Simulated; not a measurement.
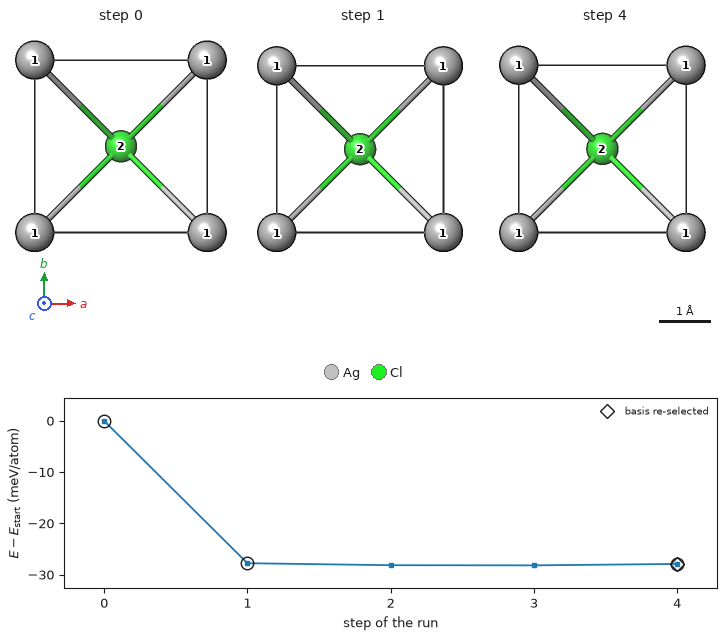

Frames of a relaxation of solid AgCl (set up in Pm-3m), marked on the history of the run. A ball-and-stick model of the cell of the calculation, seen along the c axis.

All numbers below come from DFT PBEsol, scalar-relativistic, plane waves, PAW. Set-up: plane-wave cutoff 420 eV; k-point mesh 10 × 10 × 10; occupations gaussian; smearing width 0.02 eV; no spin polarisation; cell and atoms relaxed; force threshold 0.005 eV/Å; at most 80 steps.

What happens along the run?

Answer. The energy falls by 27.9 meV per atom in 3 accepted moves (4 points after the start). All forces vanish by symmetry, so only the cell relaxes. The pressure goes from −4.60 to 0.00 GPa. At 1 point the geometry stayed and the basis and grid were re-selected for the new cell (energy shift of 0.3 meV per atom at most each time). No atom moves by more than 0.005 Å relative to the cell. The volume changes by −8.7 %, with a = b = c 3.434 → 3.331 Å (−3.0 %). Some distances before and after: Ag1–Cl2 2.974 → 2.885 Å. The space group stays Pm-3m (No. 221). Energy changes below include the shifts from bases selected anew. From step 0 to 1: volume −9.7 %, energy −27.8 meV per atom. From step 1 to 4: volume +1.1 %, energy −0.1 meV per atom.

Run time: a run of the PBEsol cell relaxation behind this (2 atoms in its input) took 2.7 s (wall time) on 4 threads of Arm Neoverse V2, with a peak memory of 0.34 GiB. The command was `dft run input.yaml --threads 4 --pin off --max-ram 9216MiB --backend cpu --events-out ev --progress --plain --runs-dir out`. The host was shared, and the program was a development build.
